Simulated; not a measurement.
Input of the run:

```
crystal:
  lattice:
    - [0.0, 4.189186, 4.189186]
    - [4.189186, 0.0, 4.189186]
    - [4.189186, 4.189186, 0.0]
  atoms:
    - { symbol: K, position: [0.25, 0.25, 0.25] }
    - { symbol: K, position: [0.75, 0.75, 0.75] }
    - { symbol: F, position: [0.762, 0.238, 0.238] }
    - { symbol: F, position: [0.238, 0.762, 0.238] }
    - { symbol: F, position: [0.238, 0.762, 0.762] }
    - { symbol: F, position: [0.762, 0.238, 0.762] }
    - { symbol: F, position: [0.238, 0.238, 0.762] }
    - { symbol: F, position: [0.762, 0.762, 0.238] }
    - { symbol: Rh, position: [0.0, 0.0, 0.0] }
    - { symbol: Na, position: [0.5, 0.5, 0.5] }
  symmetry: { tolerance: 0.0003 }
kpoints:
  mp_grid: { grid: [5, 5, 5], shift: [0, 0, 0] }
  band_path:
    path:
      - [0.0, 0.0, 0.0]
      - [0.5, 0.0, 0.5]
      - [0.625, 0.25, 0.625]
      - [0.375, 0.375, 0.75]
      - [0.0, 0.0, 0.0]
      - [0.5, 0.5, 0.5]
      - [0.5, 0.25, 0.75]
      - [0.5, 0.0, 0.5]
    npoints: 8
magnetization:
  spin_polarized: false
scf:
  occupations: { method: fermi_dirac }
  lower_state_search: "off"
  max_iter: 200
hamiltonian:
  pseudopotentials: { kind: paw }
  xc: r2scan
basis:
  ecutwfc: 500
  fft_grid_basis: typed
output:
  forces: true
  stress: true
  eigenvalues: true
  bader: true
  populations: true
  elf: true
  write_potential: true
  volumetric_format: npy
  dos:
    e_range: [-12, 8]
    de: 0.05
    projected: { site_lists: { F: [F], K: [K], Na: [Na], Rh: [Rh] } }
checkpoint:
  read: saved_state
```

What Bader charges does it give?

The Bader charges are Rh +1.64 e, K +0.91 e, Na +0.90 e and F −0.73 e. Summed over the cell, K gives up most (1.8 e) and F takes most (4.4 e).

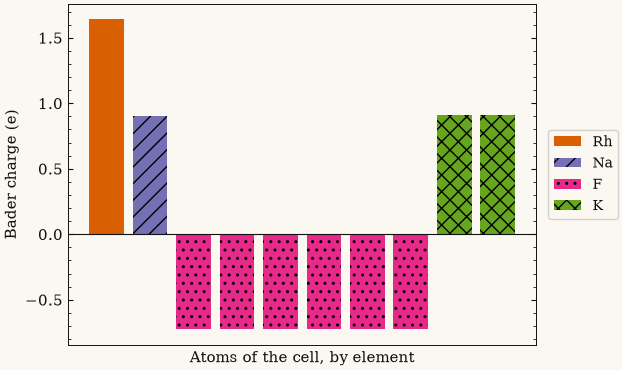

Bader charges of the atoms (positive: electrons lost).

Simulated data, not a measurement (program: the program).

The run behind this (10 atoms in its input) took 77 s of wall time on one thread (processor not recorded). The program was a development build.
